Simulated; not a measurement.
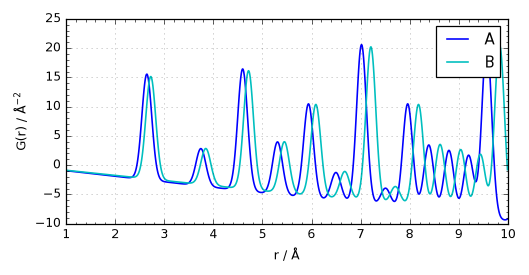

Each curve is a calculated X-ray PDF: distances of the static structure, each pair weighted by the product of the atomic numbers (X-ray weights at Q = 0), broadened by Gaussians with σ = 0.10 Å. Both curves are of Rh in space group Fm-3m, for two cells of different size. A: coordinates from a relaxation with the program, DFT, LDA (PW92), plane waves (420 eV) with PAW, scalar-relativistic; B: the geometry relaxed with the program, DFT, RPBE, plane waves (420 eV) with PAW, scalar-relativistic.

### How does the volume of B compare with that of A?

Cell B is larger: the volume of B is 8.2 % above that of A (13.23 and 14.31 Å³ per atom), a mean linear change of 2.7 %. The shortest distance is 2.654 Å in A and 2.725 Å in B.

### Give both cells.

Cell A: a = 3.754 Å, b = 3.754 Å, c = 3.754 Å, α = 90.00°, β = 90.00°, γ = 90.00°
Cell B: a = 3.854 Å, b = 3.854 Å, c = 3.854 Å, α = 90.00°, β = 90.00°, γ = 90.00°

Of two timed runs behind this, the shorter took 4.5 s of wall time and the longer 5.1 s, on 4 threads (processor not recorded). Of these: RPBE relaxation, 5.1 s. The program was a development build.
